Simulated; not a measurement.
**Single-point calculation, with input and output: Al15In8N24 (part 2 of 2)**

The same run, continued: Al15In8N24 (defect cell, 47 atoms in the cell); DFT PBE, scalar-relativistic, plane waves, PAW, spin-polarised; cutoff 420 eV, 2×2×2 k-mesh, Gaussian smearing of 0.05 eV, collinear spins. The structure derives from a Materials Project entry.

### What the program printed, continued
```
--- Forces (eV/Å), atoms counted from 1 ---
  atom   1  Al     0.00805884    -0.00450346     0.00493389
  atom   2  Al    -0.00502786    -0.00073716    -0.00089942
  atom   3  Al     0.00324425     0.00387658     0.00196680
  atom   4  Al    -0.00859345     0.00468093     0.00392505
  atom   5  Al    -0.01231711     0.00085402     0.00546695
  atom   6  Al     0.00511994    -0.00004357     0.00758809
  atom   7  Al     0.00394765    -0.00421644    -0.00277982
  atom   8  Al    -0.00309224    -0.00999278    -0.00466778
  atom   9  Al     0.00643239     0.00541019     0.00472763
  atom  10  Al     0.00274637     0.00428775    -0.00764145
  atom  11  Al    -0.00302555     0.00158893     0.00066421
  atom  12  Al     0.00518536    -0.00601697     0.00279976
  atom  13  Al    -0.00048460     0.00297604    -0.01745315
  atom  14  Al    -0.00233333    -0.00276115    -0.00936683
  atom  15  Al     0.00162018     0.00031856     0.00699603
  atom  16  In    -0.00252824    -0.00316679    -0.00155823
  atom  17  In     0.00163409     0.00431715     0.00439491
  atom  18  In    -0.00554332    -0.00471124    -0.00127120
  atom  19  In     0.00029336     0.00242357     0.00031391
  atom  20  In     0.00415103    -0.01047210     0.00407349
  atom  21  In     0.00254589     0.00190462     0.00327093
  atom  22  In    -0.00188003    -0.00031701    -0.00222896
  atom  23  In     0.00145829     0.00258423     0.00010258
  atom  24  N     -0.00083462    -0.00045217     0.00018646
  atom  25  N      0.00036792     0.00063766     0.01104635
  atom  26  N     -0.00216923     0.00429892     0.00148591
  atom  27  N     -0.00245590    -0.00121361     0.00154349
  atom  28  N      0.00098009     0.00707442    -0.00393024
  atom  29  N     -0.00126326     0.00559585    -0.00265471
  atom  30  N      0.00196529    -0.00213813     0.00805887
  atom  31  N     -0.00077570     0.00261813    -0.00319013
  atom  32  N      0.00620938     0.00082163     0.00055623
  atom  33  N     -0.00045878    -0.00124961    -0.00231380
  atom  34  N      0.00010354    -0.00061084    -0.00088450
  atom  35  N      0.00275337    -0.00668596    -0.00244428
  atom  36  N      0.00233094     0.00213987     0.00175036
  atom  37  N      0.00178953     0.00652894    -0.00424158
  atom  38  N      0.00273581    -0.00748066    -0.00269722
  atom  39  N     -0.00368010     0.00360369     0.00151858
  atom  40  N     -0.00131970    -0.00010633    -0.00861526
  atom  41  N     -0.00254964    -0.00395672    -0.00108349
  atom  42  N     -0.00363818     0.00048238     0.00029162
  atom  43  N      0.00324083    -0.00229180     0.00472058
  atom  44  N     -0.00084804     0.00534225     0.00038063
  atom  45  N      0.00062129    -0.00246212    -0.00760416
  atom  46  N      0.00005607     0.00400907     0.00452881
  atom  47  N     -0.00474818    -0.00276016     0.00023134
  max |Σ_I F_I| component: 2.86e-5 eV/Å
--- Band table (eV; the first three rows and the last of 16) ---
  k-point 0 ↑: bands = ["-6.9973", "-6.5211", "-6.4982", "-6.4029", "-6.2783", "-6.2614", "-6.2029", "-6.1933", "-6.1782", "-6.1743", "-6.1452", "-6.0697", "-6.0259", "-5.9346", "-5.8979", "-5.8682", "-5.8450", "-5.8046", "-5.7768", "-5.6770", "-5.5452", "-5.5304", "-5.4676", "-5.3997", "-4.9894", "-4.9484", "-4.9405", "-4.9323", "-4.9222", "-4.9054", "-4.9007", "-4.8926", "-4.8700", "-4.8599", "-4.8540", "-4.8463", "-4.8265", "-4.8152", "-4.7998", "-4.7659", "-4.7514", "-4.7367", "-4.7034", "-4.5394", "-4.5323", "-4.4822", "-4.4361", "-4.3422", "-4.3284", "-4.2752", "-4.1929", "-4.1363", "-3.8908", "-3.8709", "-3.8681", "-3.8254", "-3.7896", "-3.7648", "-3.7384", "-3.6922", "-3.4961", "-3.4788", "-3.4498", "-3.1894", "2.2361", "2.4770", "2.5597", "2.7860", "2.7988", "2.9376", "3.0031", "3.1056", "3.1654", "3.3438", "3.4518", "3.5755", "3.6111", "3.6381", "3.6762", "3.7460", "3.8391", "3.9391", "3.9922", "4.0987", "4.1855", "4.4075", "4.5696", "4.7970", "4.8127", "4.8768", "5.0741", "5.2648", "5.3693", "5.4552", "5.5114", "5.6097", "5.6437", "5.6663", "5.7258", "5.7648", "5.8382", "5.8500", "5.9809", "6.0721", "6.0825", "6.1431", "6.2090", "6.2364", "6.2531", "6.2998", "6.3745", "6.4189", "6.5526", "6.6357", "6.6615", "6.7080", "6.8440", "6.9117", "6.9432", "6.9913", "7.0263", "7.0888", "7.1321", "7.1736", "7.2267", "7.2572", "7.2803", "7.3304", "7.3403", "7.4074", "7.4744", "7.5097", "7.5852", "7.7866", "7.8145", "7.8693", "10.2651", "12.0473", "12.0650", "12.5162", "12.6730", "12.6825", "12.9391", "13.0232", "13.2650", "13.4320", "13.4811", "13.4941", "13.6189", "13.6575", "13.7195", "13.8997", "13.9473"]
  k-point 1 ↑: bands = ["-6.8499", "-6.8122", "-6.4012", "-6.3314", "-6.3178", "-6.2857", "-6.2516", "-6.2036", "-6.1830", "-6.1344", "-6.0605", "-6.0346", "-6.0222", "-6.0180", "-5.9779", "-5.9133", "-5.7741", "-5.7541", "-5.6914", "-5.6309", "-5.6077", "-5.5774", "-5.4719", "-5.4569", "-4.9856", "-4.9484", "-4.9368", "-4.9331", "-4.9223", "-4.9173", "-4.8986", "-4.8931", "-4.8741", "-4.8683", "-4.8548", "-4.8416", "-4.8294", "-4.8164", "-4.8026", "-4.7683", "-4.7465", "-4.7204", "-4.6553", "-4.6123", "-4.4104", "-4.3945", "-4.3561", "-4.3366", "-4.2794", "-4.2434", "-4.1234", "-4.0936", "-4.0341", "-3.9702", "-3.9248", "-3.8997", "-3.8064", "-3.7784", "-3.6962", "-3.6781", "-3.6481", "-3.5649", "-3.2597", "-3.2249", "2.4811", "2.6347", "2.7125", "2.7991", "2.9078", "2.9371", "3.0010", "3.0503", "3.2210", "3.2443", "3.4180", "3.4474", "3.4993", "3.5417", "3.6949", "3.7020", "3.7514", "3.7911", "3.8420", "4.0223", "4.1556", "4.1712", "4.3849", "4.6636", "4.8997", "4.9679", "5.0243", "5.1456", "5.4047", "5.4851", "5.5042", "5.5855", "5.7379", "5.8399", "5.9185", "5.9868", "6.0874", "6.1257", "6.1600", "6.2039", "6.2261", "6.2583", "6.3160", "6.3813", "6.3949", "6.4206", "6.4751", "6.5307", "6.5509", "6.6151", "6.6368", "6.6846", "6.7373", "6.8246", "6.8496", "6.8682", "6.8956", "6.9400", "6.9881", "7.0257", "7.0827", "7.1193", "7.1351", "7.1632", "7.3014", "7.3338", "7.4676", "7.5203", "7.6371", "7.6512", "7.7561", "7.7795", "11.1400", "11.2525", "12.3576", "12.4375", "12.5878", "12.7313", "12.9044", "13.0109", "13.2397", "13.4076", "13.5664", "13.6069", "13.6846", "13.7030", "13.7735", "13.9138", "13.9623"]
  k-point 2 ↑: bands = ["-6.7248", "-6.6452", "-6.5569", "-6.4428", "-6.3505", "-6.3267", "-6.2759", "-6.2418", "-6.1508", "-6.0948", "-6.0589", "-6.0423", "-6.0125", "-5.9586", "-5.9074", "-5.8408", "-5.7674", "-5.7485", "-5.7103", "-5.6911", "-5.6633", "-5.6095", "-5.5762", "-5.4702", "-4.9885", "-4.9464", "-4.9427", "-4.9377", "-4.9340", "-4.9209", "-4.8976", "-4.8926", "-4.8871", "-4.8663", "-4.8558", "-4.8491", "-4.8272", "-4.8056", "-4.8026", "-4.7680", "-4.7572", "-4.7238", "-4.7150", "-4.6618", "-4.4962", "-4.4734", "-4.3220", "-4.2860", "-4.2511", "-4.2259", "-4.1410", "-4.0816", "-4.0359", "-3.9281", "-3.8973", "-3.8630", "-3.8407", "-3.7878", "-3.6142", "-3.5651", "-3.5574", "-3.4300", "-3.3650", "-3.2108", "2.4677", "2.5340", "2.6821", "2.7299", "2.7852", "2.9552", "3.0644", "3.0924", "3.2262", "3.2831", "3.3181", "3.3589", "3.4276", "3.4877", "3.5314", "3.5922", "3.6369", "3.9361", "4.1503", "4.3350", "4.4711", "4.5317", "4.6535", "4.7592", "4.7879", "4.8425", "5.0343", "5.1569", "5.2114", "5.4522", "5.5321", "5.7131", "5.7825", "5.8157", "5.8350", "5.8891", "6.0005", "6.0220", "6.0639", "6.0711", "6.1010", "6.1125", "6.1435", "6.2183", "6.2880", "6.2938", "6.3860", "6.3952", "6.4662", "6.5467", "6.6118", "6.6905", "6.7494", "6.8588", "6.8846", "6.8977", "6.9189", "6.9528", "6.9689", "7.1528", "7.1951", "7.2247", "7.2523", "7.2896", "7.3264", "7.3958", "7.4054", "7.5136", "7.5323", "7.6132", "7.6413", "7.6543", "11.6922", "11.7495", "12.2725", "12.5623", "12.5875", "12.6202", "12.7938", "12.9258", "13.5924", "13.6572", "13.7495", "13.7693", "13.8354", "13.9328", "13.9754", "14.0827", "14.2988"]
  k-point 7 ↓: bands = ["-6.5333", "-6.4726", "-6.4557", "-6.4459", "-6.3748", "-6.3145", "-6.1875", "-6.1540", "-6.1384", "-6.1057", "-5.9491", "-5.8900", "-5.8751", "-5.8309", "-5.8205", "-5.7888", "-5.7782", "-5.7123", "-5.7030", "-5.6367", "-5.5265", "-5.5057", "-5.3585", "-5.3229", "-4.9893", "-4.9427", "-4.9357", "-4.9326", "-4.9215", "-4.9020", "-4.8973", "-4.8868", "-4.8693", "-4.8561", "-4.8470", "-4.8290", "-4.8185", "-4.7959", "-4.7896", "-4.7767", "-4.7561", "-4.7267", "-4.7050", "-4.6978", "-4.6765", "-4.5805", "-4.4963", "-4.3934", "-4.2515", "-4.1617", "-4.0640", "-3.8647", "-3.8448", "-3.8211", "-3.8074", "-3.6794", "-3.6158", "-3.5639", "-3.5573", "-3.4447", "-3.3468", "-3.3080", "-3.2288", "-2.9129", "2.7189", "2.8004", "2.8466", "2.8719", "2.9236", "2.9430", "2.9960", "3.0944", "3.1348", "3.2812", "3.3801", "3.5130", "3.5972", "3.7103", "3.8171", "3.8580", "3.9121", "4.3320", "4.3510", "4.3701", "4.4345", "4.4956", "4.5830", "4.6957", "4.7155", "4.7537", "4.7620", "4.8562", "4.9491", "4.9797", "5.0425", "5.2141", "5.3542", "5.4795", "5.5903", "5.6914", "5.7211", "5.8977", "5.9613", "6.0415", "6.1998", "6.3274", "6.3626", "6.5040", "6.6166", "6.6590", "6.7401", "6.7801", "6.8243", "6.9159", "6.9465", "7.0286", "7.0979", "7.1205", "7.2072", "7.2270", "7.2837", "7.2943", "7.3584", "7.3885", "7.3984", "7.4232", "7.4670", "7.4908", "7.5196", "7.6057", "7.6507", "7.7492", "7.8624", "8.7476", "8.9012", "8.9668", "12.0726", "12.1177", "12.1524", "12.3274", "12.5387", "12.8524", "12.9436", "13.1692", "13.3553", "13.4883", "13.6041", "13.7338", "13.8000", "14.1470", "14.1756", "14.2366", "14.3899"]
--- Löwdin populations: 47 sites ---
  site symbol       q [e]    m [muB]
     0     Al      1.9211    -0.0027
     1     Al      1.9312    -0.0016
     2     Al      1.9227    -0.0042
     3     Al      1.9275    -0.0116
     4     Al      1.9344    -0.0102
     5     Al      1.9305    -0.0122
     6     Al      1.9320     0.0001
     7     Al      1.9285    -0.0098
     8     Al      1.9257    -0.0118
     9     Al      1.9253    -0.0016
    10     Al      1.9295    -0.0012
    11     Al      1.9256    -0.0023
    12     Al      1.9268    -0.0098
    13     Al      1.9261    -0.0126
    14     Al      1.9297    -0.0004
    15     In     12.0513    -0.0120
    16     In     12.0458    -0.0118
    17     In     12.0454    -0.0167
    18     In     12.0555     0.0090
    19     In     12.0428    -0.0153
    20     In     12.0547    -0.0013
    21     In     12.0416    -0.0195
    22     In     12.0510    -0.0024
    23      N      5.9852     0.0005
    24      N      5.7556     0.6629
    25      N      5.9889     0.0125
    26      N      5.9822     0.0031
    27      N      5.9837     0.0200
    28      N      5.9925     0.0099
    29      N      5.9878     0.0214
    30      N      5.9897     0.0039
    31      N      5.7570     0.6495
    32      N      5.9830     0.0345
    33      N      5.9727     0.0510
    34      N      5.9815     0.0447
    35      N      5.9857     0.0049
    36      N      5.9757     0.0808
    37      N      5.7560     0.6497
    38      N      5.9749     0.0603
    39      N      5.9367     0.0232
    40      N      5.9422     0.0161
    41      N      5.9357     0.0231
    42      N      5.9430     0.0039
    43      N      5.7173     0.6616
    44      N      5.9272     0.0591
    45      N      5.9402     0.0215
    46      N      5.9431     0.0294
  spilling = 0.005049 (of n_electrons = 269.000000)
--- Band densities, each state counted as filled ---
  window                                       electrons  max residual (eV)  cut levels
  e_range: [-0.82, -0.21]            5.125000 + 4.875000             1.2e-6           0
  e_range: [0.21, 0.82]              0.000000 + 3.000000             7.7e-5           0
  e_range: [0.19, 0.67]              0.000000 + 3.000000             7.7e-5           0
```

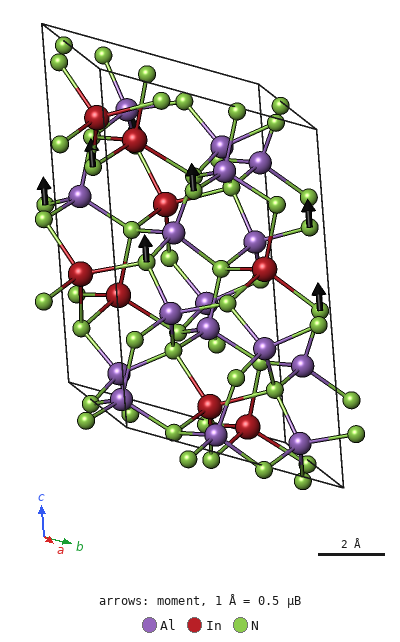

Figure 1. Magnetic moments of the sites as black arrows (ball-and-stick view of the cell of the calculation, seen slightly off an axis; bonded neighbours outside the cell are drawn too); small moments hardly show. The run is collinear, so the axis drawn is arbitrary. Site moments: N25, N44 (0.45 μB); N32, N38 (0.44 μB); N37 (0.06 μB). They are counted near the atoms and needn't add up to the moment of the cell. Atoms are counted from 1 in the order of the input.

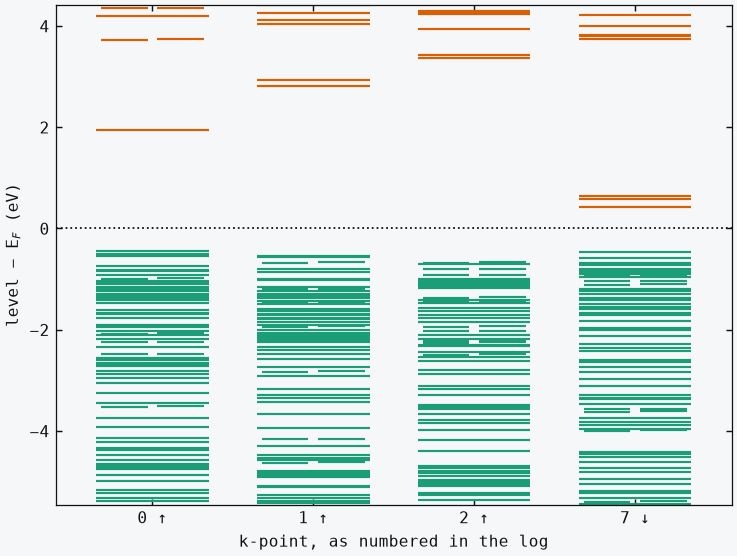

Figure 2. Kohn–Sham levels near the Fermi level (dotted) at the few k-points that the log prints; levels within 0.02 eV of each other stand side by side. Among these points the highest filled and lowest empty levels are 0.88 eV apart; the gap on the full mesh, 0.44 eV, has an edge at a point that isn't printed.

Time and hardware: the run behind this (47 atoms in its input, 3 SCF iterations) took 41 s of wall time on 4 threads of Arm Neoverse V1, with a peak memory of 2.8 GiB. The command was `dft run input.yaml --threads 4 --pin off --max-ram 10240MiB --backend cpu --events-out ev --progress --plain --runs-dir out`. The host was shared, so the time is rough. The program was a development build.
